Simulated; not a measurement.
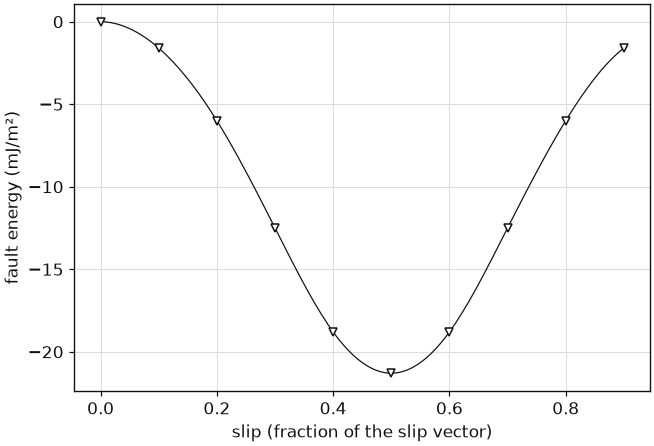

The plot gives the computed fault energy against slip for W₂N₃, space group P6_3/mmc (No. 194).

Starting cell:
```
CELL_PARAMETERS angstrom
-2.88466 0.00000 0.00000
-1.44233 -2.49819 0.00000
0.00000 0.00000 15.89440
ATOMIC_POSITIONS crystal
W 0.66667 0.66667 0.65871
W 0.33333 0.33333 0.34129
W 0.33333 0.33333 0.15871
W 0.66667 0.66667 0.84129
N 0.66667 0.66667 0.41118
N 0.33333 0.33333 0.58882
N 0.33333 0.33333 0.91118
N 0.66667 0.66667 0.08882
N 0.66667 0.66667 0.25000
N 0.33333 0.33333 0.75000
```

Method: rigid slide of a crystal across a plane by tilting cell vector c, one fault a cell, unrelaxed, by plane-wave density functional theory with PAW datasets, free energies less that of the undisturbed cell; scalar-relativistic. Level: PBEsol, no spin polarisation.

- wave cutoff: 420 eV
- k mesh: 15×15×3
- occupations: Gaussian
- smearing width: 0.15 eV
- k shift: (0, 0, 0) (mesh steps)
- start: relaxed
- height of the cut: 0 (fraction of cell vector c)
- slip vector: (1, 0) (multiples of cell vectors a and b)

The points at slip 0.6, 0.7, 0.8 and 0.9 follow from computed ones by symmetry.

From this curve and the settings, what does the calculation give for the shear traction at the same points?

The shear traction goes from 0.00 GPa at slip 0.0 to 0.10 GPa at 0.9, not monotonically, with a low of −0.24 GPa at 0.3 and a high of 0.24 GPa at 0.7.

```
slip (fraction of the slip vector)  shear traction (GPa)
                               0.0                  0.00
                               0.1                 -0.10
                               0.2                 -0.20
                               0.3                 -0.24
                               0.4                 -0.17
                               0.5                  0.00
                               0.6                  0.17
                               0.7                  0.24
                               0.8                  0.20
                               0.9                  0.10
```

Timing: 6 of the runs behind this (PBEsol single point; inputs of 10 atoms) needed 9.6 to 43 s of wall time each (median 41 s), on 2 threads of Intel Xeon at 2.8 GHz (Skylake/Cascade Lake). Launch command: `dft run input.yaml --threads 2 --pin off --max-ram 5120MiB --backend cpu --events-out ev --progress --plain --runs-dir out`. The hosts were shared, and the program was a development build.
